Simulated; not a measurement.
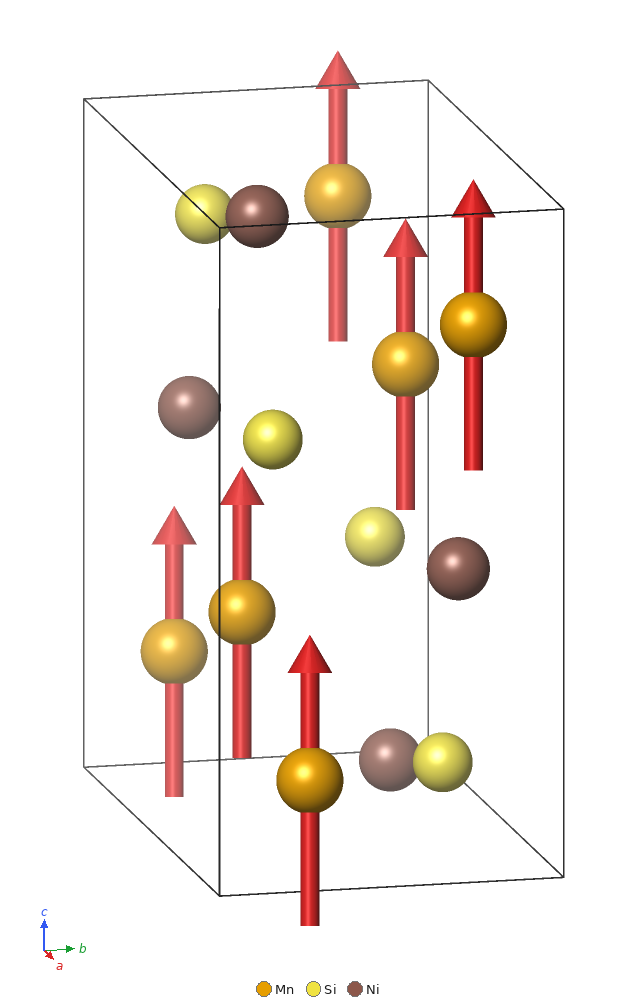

The image is a spheres-only drawing of a crystal, viewed slightly off an axis. The lines enclose the simulation cell; boundary atoms appear with their images. Arrows are the site magnetic moments above 0.25 μB (those induced on non-metal atoms are left out); longer means larger, and red and blue are up and down (without spin-orbit coupling the axis itself is arbitrary).

This is the state reached for MnSiNi. Computed with an electronic-structure code, DFT PBE, scalar-relativistic, plane waves, PAW. Settings: plane-wave cutoff 420 eV, a 6×10×6 mesh of k-points, Gaussian smearing of 0.1 eV, collinear spins.

### Which kind of magnetic order is this?

Ferromagnetic (within this cell). Site moments: 4 Mn +2.7 μB. The net spin moment of the whole cell is 11.2 μB, including what lies between the atoms and on sites without an arrow.

Starting structure: a structure listed in the Materials Project. The geometry was optimised with the program, DFT PBE, scalar-relativistic, plane waves, PAW.

Cost: the PBE cell relaxation behind this (12 atoms in its input) took 4.3 min (wall time) on 4 threads of Arm Neoverse V2, with a peak memory of 2.1 GiB. Command: `dft run input.yaml --threads 4 --pin off --max-ram 8192MiB --backend cpu --events-out ev --progress --plain --runs-dir out`. The host was shared, and the program was a development build.
